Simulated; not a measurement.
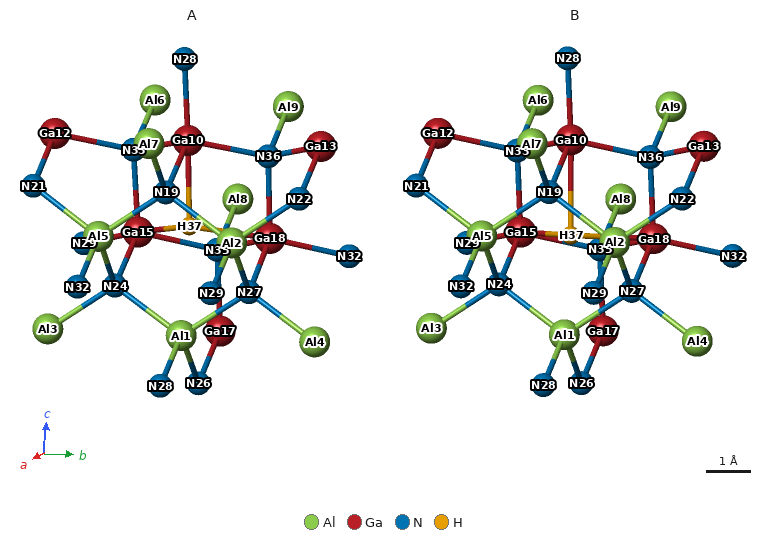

Two geometries of a defect cell of composition Al9Ga9HN18, drawn at one scale. One is the start of a relaxation, the other its converged end. A ball-and-stick model of the atoms within 4.2 Å of the atom that moves most (axes of the conventional cell (2 times the calculation's cell) (origin shifted)), seen slightly off an axis. Lengths and directions refer to the drawn axes.

Theory: DFT PBE, scalar-relativistic, plane waves, PAW. Set-up: plane-wave cutoff 420 eV; k-point mesh 3 × 3 × 3; occupations gaussian; smearing width 0.01 eV; collinear spin; atoms relaxed in a fixed cell; force threshold 0.025 eV/Å; at most 45 steps.

**Which geometry has the lower energy?**

Structure A is the relaxed one. Case: H interstitial, charge +0, atoms relaxed at the host's cell. The energy falls by 0.117 eV per cell of the calculation in 3 geometry steps. Largest force component: 0.48 eV/Å at the start, 0.012 eV/Å at the end. The largest move is that of H37, 0.23 Å roughly along [−1 0 3]. Largest moves by element: H 0.23 Å, N 0.04 Å, Al 0.02 Å, Ga 0.02 Å. The cell doesn't change. Among the contacts that change: Ga10–H37 2.215 → 2.007 Å, Ga15–H37 2.068 → 2.007 Å, Ga10–N19 1.983 → 2.012 Å, Ga12–N33 1.951 → 1.939 Å. Among the angles between lasting bonds that change: Ga10–N33–Ga15 108.8° → 106.5°.

Limits of the set-up: the periodic images lie only 7.5 Å apart, so the values are limited by the cell's size.

Cost: a run of the PBE relaxation behind this (37 atoms in its input) took 4.7 min (wall time) on 4 threads of Arm Neoverse V2, with a peak memory of 2 GiB. Command: `dft run input.yaml --threads 4 --pin off --max-ram 8192MiB --backend cpu --events-out ev --progress --plain --runs-dir out`. The machine was shared, and the program was a development build.
